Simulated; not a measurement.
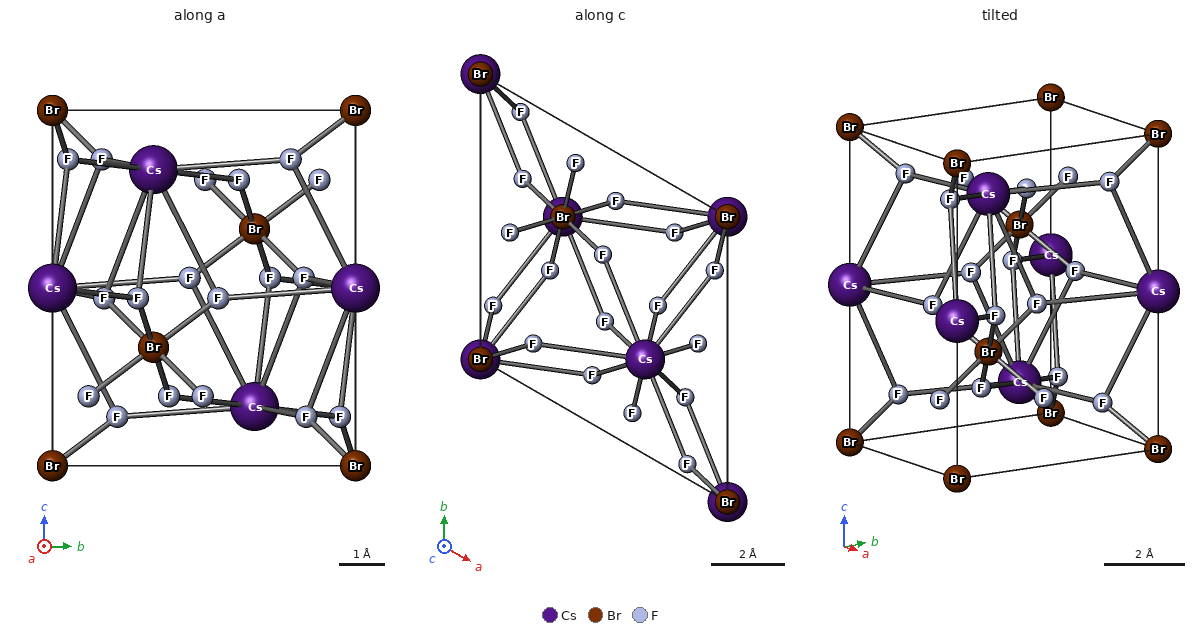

View along the a axis, along the c axis and slightly off an axis, drawn as a ball-and-stick model. The edges of the conventional unit cell are marked.

Unit-cell dimensions: a = 7.874 Å, b = 7.874 Å, c = 7.996 Å, α = 90.00°, β = 90.00°, γ = 120.00°.

Counted as bonded: Br–F up to 2.05 Å, Cs–F up to 3.91 Å (cut-off distances).

What is the formula unit?

Answer. CsBrF$_{6}$. The cell holds 3 Cs, 3 Br, 18 F, counting shared atoms by their share.

Give the crystal system and centring.

Answer. Rhombohedral (trigonal R) lattice; the crystal system is trigonal.

The structure was taken from a structure as deposited in the Crystallography Open Database. Earlier steps of the study may have refined or changed the cell and positions. A calculation with the program used it as input.

Timing: the run behind this (8 atoms in its input) took 55 s (wall time) on 4 threads of Intel Xeon Platinum 8259CL (Skylake/Cascade Lake), with a peak memory of 1.1 GiB. The host was shared, so the time is rough. The program was a development build.
